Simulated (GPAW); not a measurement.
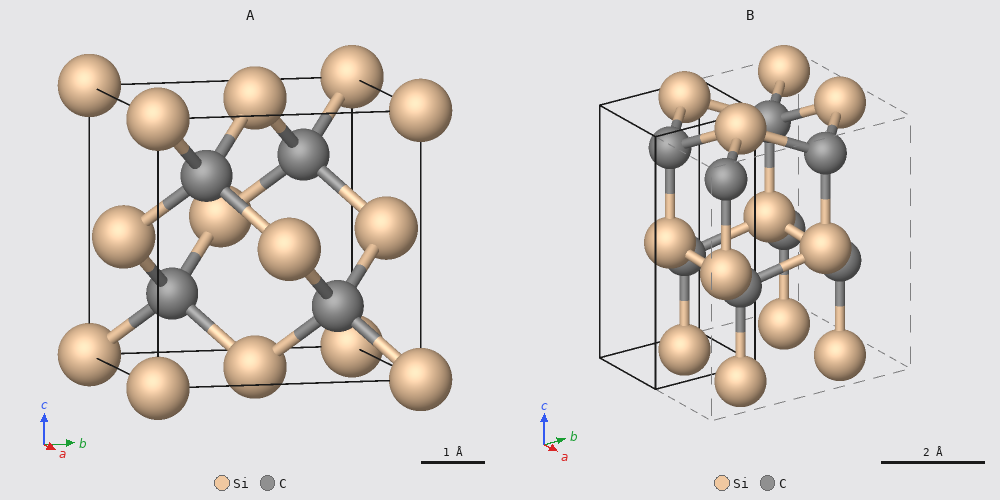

Two structures of SiC, each relaxed (cell and atoms) at zero pressure; conventional cells in solid outline, small ones repeated, each panel with its own scale. Alike in all runs: GPAW 26.7.0; functional BLYP; dispersion D4; potentials PAW data sets generated in the run's folder for this functional; cutoff 800 eV; occupations fermi-dirac, width 0.05 eV; no spin polarisation; no spin-orbit coupling.

> Give the type and space group of each panel.

A: zinc blende type, F-43m; B: wurtzite, P6₃mc.

> Rank them by energy, lowest first.

A, then B (+8 meV/atom), static energies at zero smearing.

> Collect the results in a table.

| panel | space group | E − E(lowest) (meV/atom) | volume (Å³/atom) | gap (eV) |
| --- | --- | --- | --- | --- |
| A | F-43m | 0 | 10.3 | 1.70 |
| B | P6₃mc | 8 | 10.3 | 2.91 |

The starts are database entries or structure types tried for this composition, and the most stable form need not be among them. Approximate functionals can misorder forms that lie within a few tens of meV/atom, as they do the rutile and anatase forms of TiO₂. Gaps are the least found among the computed k-points; where the band edges lie elsewhere, the true gap is smaller, at times by an eV.

Caveat: the grids may change between steps; semilocal functionals give gaps below the measured ones.

Timing: of two timed runs behind this (BLYP+D4 cell relaxation; inputs of 2 to 4 atoms), the shorter took 13 s of wall time and the longer 80 s, on one thread of Intel Xeon Platinum 8488C (Sapphire Rapids) or Intel Xeon Platinum 8581C (Emerald Rapids). The hosts were shared, so the times are rough.
